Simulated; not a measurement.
# Mending a single-point calculation on Cu

System: Cu (1 atom in the cell).
Method of run 1: DFT, LDA, all-electron LAPW.

The structure derives from an entry of the Crystallography Open Database. Text and figures count atoms from 1; the logs count them from 0 in places.

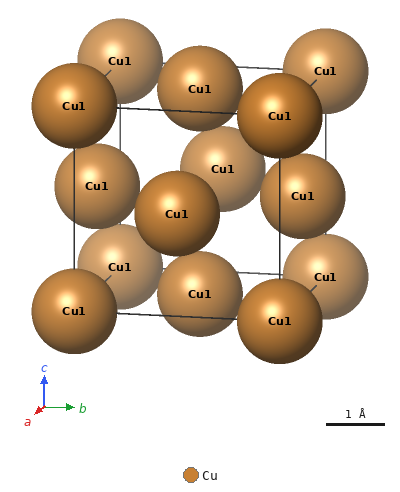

Figure 1. The structure (spheres-only view of the cell 4 times as large as that of the calculation, set on its symmetry axes, seen slightly off an axis; atoms are numbered from 1 in the order of the input).

**Input, run 1**
```yaml
crystal:
  lattice:
    - [0.0, 1.8312856224, 1.8312856224]
    - [1.8312856224, 0.0, 1.8312856224]
    - [1.8312856224, 1.8312856224, 0.0]
  atoms:
    - { symbol: Cu, position: [0.0, 0.0, 0.0] }
  symmetry: { detect: false }
kpoints:
  mp_grid: { grid: [19, 19, 19] }
scf:
  occupations: { method: fermi_dirac, width: 0.08 }
hamiltonian:
  xc: lda
  pseudopotentials: { kind: all_electron, lapw: { basis_error: 0.00025 } }
output:
  forces: true
  stress: true
  eigenvalues: true
```

Command:
```bash
dft run input.yaml --threads 1 --pin off --max-ram 2048MiB --backend cpu --events-out ev --progress --plain --runs-dir out
```

Hardware: 1 thread of an x86-64 CPU, shared host.

**Output (run 1)**
```
LAPW: plane waves up to 9.315 Å⁻¹, error target 2.5e-4 eV per atom; small_component_spin mean_spin; Cu in spheres of 1.295 Å, 19 of its electrons in bands, Dirac shells [] (how accurate: hamiltonian.pseudopotentials.lapw.basis_error, Limitations)
Engine: dft, x86_64-unknown-linux-gnu
Pseudopotentials: kind: all_electron
Pseudopotential: Cu, LAPW, valence charge 19, lapw/all_electron/scalar/gaussian/Cu, Koelling and Harmon's equation, gaussian nucleus
Functional definition: SPW92
  exchange = slater_x
  correlation = pw_c
Error: memory limit exceeded: the `scf loop` phase needs 2.60 GiB against the run's memory maximum of 2.00 GiB; largest carriers: full-potential basis 1.16 GiB, full-potential states 0.80 GiB, wavefunctions 0.29 GiB, unmodelled-tail allowance 0.28 GiB, plane-wave basis 0.05 GiB; a smaller basis.ecutwfc or, where none is typed, a larger hamiltonian.pseudopotentials.lapw.basis_error lowers the `full-potential` rows, and so do fewer k-points and bands; a later phase of this entry needs more than this one; a spill directory would not be enough: with 3430 of 3430 wavefunction blocks spilled the largest phase would still need 2.32 GiB
with nothing else changed it takes a maximum of at least 2.60 GiB, with nothing to spare, and 2.86 GiB leaves up to a tenth: --max-ram 2.86GiB where that set the maximum, else more of the term that did, and with no share typed, where 2.86 GiB is over 0.88 of the host's memory or its container's limit, a share of 0.88 or more that holds the maximum too (--max-ram-frac F), where one does; The budget is ten elevenths of this run's memory maximum, which was set by `override`, `--max-ram`. Only more of that lifts it, as far as the next of its terms, where there is one: `probe`, the memory found free on the host or within its container's limit (plus what this process already holds); `hard-limit-fraction`, `--max-ram-frac`'s share of the host's memory or its container's limit, at most the whole. Or run on fewer --threads (every phase holds memory for each worker), or reduce the deck (k-points, bands, cutoff, basis.xc_grid; a resume cannot: its deck is fixed); --dry-run prints the memory plan (there is none under scf.eigensolver.kind: dense, nor of a phonons: deck that is refused for the q-mesh of its integrals; under relax.cell it leaves out what runs after the relaxation; the manual's page Python interface lists what else it leaves out, under The engine at run.memory_plan())
```

Q: Diagnose this run and give a change of the input that cures it.

A: Settings noted for this run: crystal.symmetry = {"detect": false}. The program refused the input: “memory limit exceeded: the `scf loop` phase needs 2.60 GiB against the run's memory maximum of 2.00 GiB; largest carriers: full-potential basis 1.16 GiB, full-potential states 0.80 GiB, wavefunctions 0.29 GiB, unmodelled-tail allowance 0.28 GiB, plane-wave basis 0.05 GiB …”

A run of the same system that converges differs from this input as follows (lines with − go, lines with + come):
```diff
-  symmetry: { detect: false }
```

**Output, shortened to warnings, some set-up lines, iterations and results (run 2)**
```
Basis set: ecut = 330.6102311869627 eV, 169 PW (Γ), exchange–correlation at level 2
Symmetry: 48 space group operations
k-points: 220 of 6859
Initial density: superposition of atomic densities (chi_scale 0.1, normalization cell)
[...]
SCF iter   1: F=—  HF=-44965.806182 eV  |F-HF|=—  |Δ(HF+E_count)|=         —  Δρ=4.33e-2  dr2=1.09e-1  ethr=5.74e-4  ⟨swp⟩=2.6  Hψ=22017  notcnv=0
SCF iter   2: F=—  HF=-44966.833307 eV  |F-HF|=—  |Δ(HF+E_count)|=    1.03e0  Δρ=2.84e-2  dr2=4.88e-2  ethr=5.74e-4  ⟨swp⟩=3.0  Hψ=10412  notcnv=0
SCF iter   3: F=—  HF=-44964.994904 eV  |F-HF|=—  |Δ(HF+E_count)|=    1.84e0  Δρ=4.52e-3  dr2=1.36e-3  ethr=7.17e-6  ⟨swp⟩=2.0  Hψ=15504  notcnv=0
SCF iter   4: F=—  HF=-44964.863061 eV  |F-HF|=—  |Δ(HF+E_count)|=   1.32e-1  Δρ=5.21e-3  dr2=1.53e-3  ethr=7.17e-6  ⟨swp⟩=3.0  Hψ=9847  notcnv=0
SCF iter   5: F=—  HF=-44964.852264 eV  |F-HF|=—  |Δ(HF+E_count)|=   1.08e-2  Δρ=9.92e-4  dr2=5.35e-5  ethr=7.17e-6  ⟨swp⟩=2.0  Hψ=8286  notcnv=0
SCF iter   6: F=—  HF=-44964.851906 eV  |F-HF|=—  |Δ(HF+E_count)|=   3.58e-4  Δρ=4.21e-5  dr2=8.47e-8  ethr=2.82e-7  ⟨swp⟩=2.0  Hψ=8284  notcnv=0
SCF iter   7: F=-44964.851906 eV  HF=-44964.851906 eV  |F-HF|=5.27e-8  |Δ(HF+E_count)|=   2.58e-7  Δρ=4.80e-6  dr2=1.66e-9  ethr=4.46e-10  ⟨swp⟩=2.7  Hψ=8619  notcnv=0
SCF 1 converged in 7 iterations: F = -44964.851906 eV  dr2 = 1.66e-9
SCF converged after 7 iterations
Free energy (F): -44964.851906 eV
Harris-Foulkes:  -44964.851906 eV  (|F-HF|=5.27e-8)
Internal energy: -44964.844237 eV  (E = F + TS)
E sigma→0 (E₀):  -44964.848071 eV
Entropy (-TS):   -0.007669 eV (-7.669 meV/atom)
Fermi energy:    15.383393 eV
--- Per-component energies (eV) ---
  E_band       = -380.604990
  E_kinetic    = 45715.089910
  E_xc         = -1769.367801
  E_electrostatic = -88910.566346  (all electrons and nuclei)
  E_smearing   = -0.007669  (= −TS)
  E_closure    = 0.000000  (closes the sum)
  E_atoms      = -44960.173863  (free atoms, spherical and without spin; not in F)
  Σ components = -44964.851906   (vs F -44964.851906, Δ=0.00e0)
  Basis errors (estimates in eV, not in F): energy 5.5e-5 per atom: plane waves 4.5e-5 (2.2e-5 summed), levels above the bands 3.5e-108, relativity 1.3e-9, radial functions 1.0e-5, core shells 1.1e-11; eigenvalues (radial functions only) 4.4e-7; not estimated: angular momenta, meshes, grids; target …
--- Forces (eV/Å), atoms counted from 1 ---
  atom   1  Cu    -0.00000000    -0.00000000    -0.00000000
  max |Σ_I F_I| component: 6.37e-32 eV/Å
--- Stress (GPa, compression-positive) ---
      -16.908876      -0.000000      -0.000000
       -0.000000     -16.908876      -0.000000
       -0.000000      -0.000000     -16.908876
  P = ⅓ Tr σ = -16.9089 GPa (-169.089 kbar)
```

**The two runs side by side**

| quantity | run 1 | run 2 |
| --- | --- | --- |
| outcome | refused | converged |
| free energy per atom (eV) | – | −44964.8519 |
| pressure (GPa) | – | −16.91 |
| volume per atom (Å³) | – | 12.28 |
| largest force (eV/Å) | – | 0.000 |
| SCF iterations | – | 7 |
| irreducible k-points | – | 220 |
| plane waves at Γ | – | 169 |

Notes on run 2: The cell is under a tension of 16.9 GPa at this level, so it is not at its volume of zero pressure.
